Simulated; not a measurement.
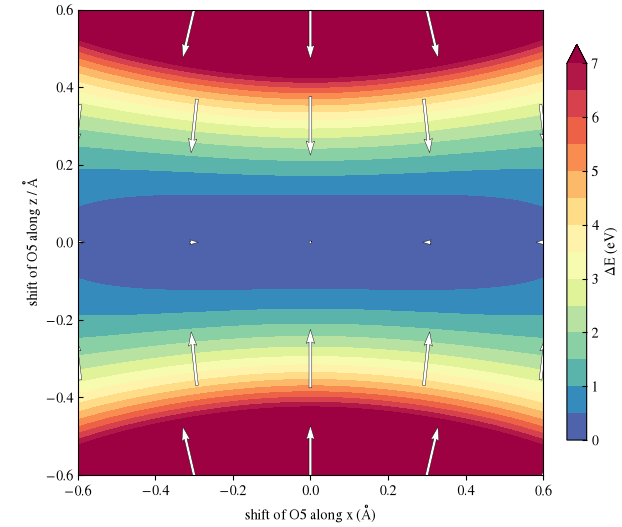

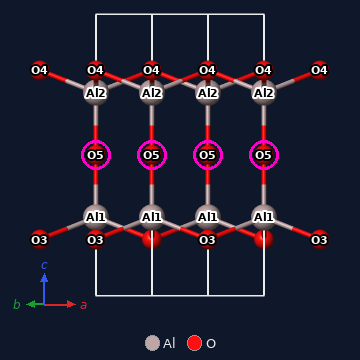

Energy landscape of Al2O3 (P-3m1, No. 164; 5 atoms in the cell). Atom O5 is moved over a plane while all other atoms and the cell stay fixed (its periodic images move with it) (x along [1 0 0], y along [1 2 0], z along [0 0 1] of the conventional cell). First axis: shift of O5 along x. Second axis: shift of O5 along z. Grid: 5 × 5 points; 9 points were computed and 16 follow by symmetry. Energies are in eV per cell, from the lowest grid point. The reference cell is the one listed in the database, not relaxed at this level. The calculation used DFT r2SCAN, scalar-relativistic, plane waves, PAW. Settings: cutoff 500 eV, k-mesh 12×12×4 in the order of the run's cell vectors, gaussian smearing 0.05 eV, no spin polarisation.

In the figure: filled contours, arrows along the force (downhill), their lengths compressed, one colour for all values above the top of the scale. Between grid points the surface is interpolated. The second picture is the structure at the lowest point

### Summarise what can be read from the map.

The lowest grid point is at shift of O5 along x = 0.0 Å, shift of O5 along z = 0.0 Å. The highest grid point, shift of O5 along x = 0.0 Å, shift of O5 along z = −0.6 Å, lies 21.0 eV above the lowest.
